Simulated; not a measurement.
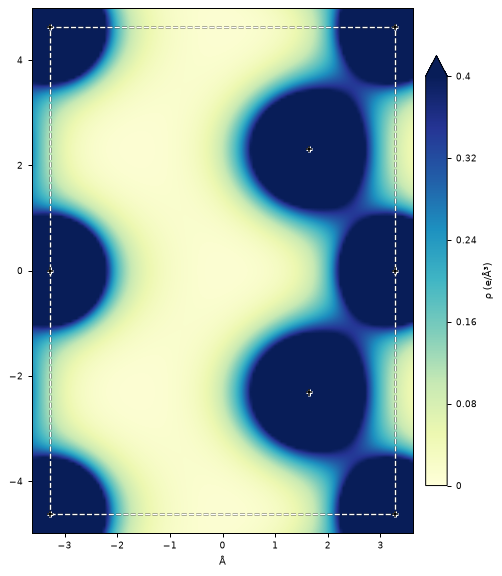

The valence electron density on a plane through atoms (crosses mark nuclei in the plane).

These are results of DFT PBE+D3(BJ), scalar-relativistic, plane waves, PAW, not measurements.

Candidates:
A. InSb, a = 6.55 Å, b = 6.55 Å, c = 6.55 Å, α = 90.00°, β = 90.00°, γ = 90.00°. Space group F-43m.
B. In₈Sb₈H₂CO₂ (slab), a = 9.26 Å, b = 9.26 Å, c = 22.72 Å, α = 90.00°, β = 90.00°, γ = 120.00°. 

Which system is this?

Answer. Candidate A: InSb on the (110) plane of the conventional cell, which holds In and Sb. In–Sb (2.83 Å): ρ is about 0.35 e/Å³ halfway.

Of two timed runs behind this, the shorter needed 9.5 s of wall time and the longer 22 min, on 4 threads of Arm Neoverse V2 or Intel Xeon Platinum 8259CL (Skylake/Cascade Lake). Shared hosts; development build.
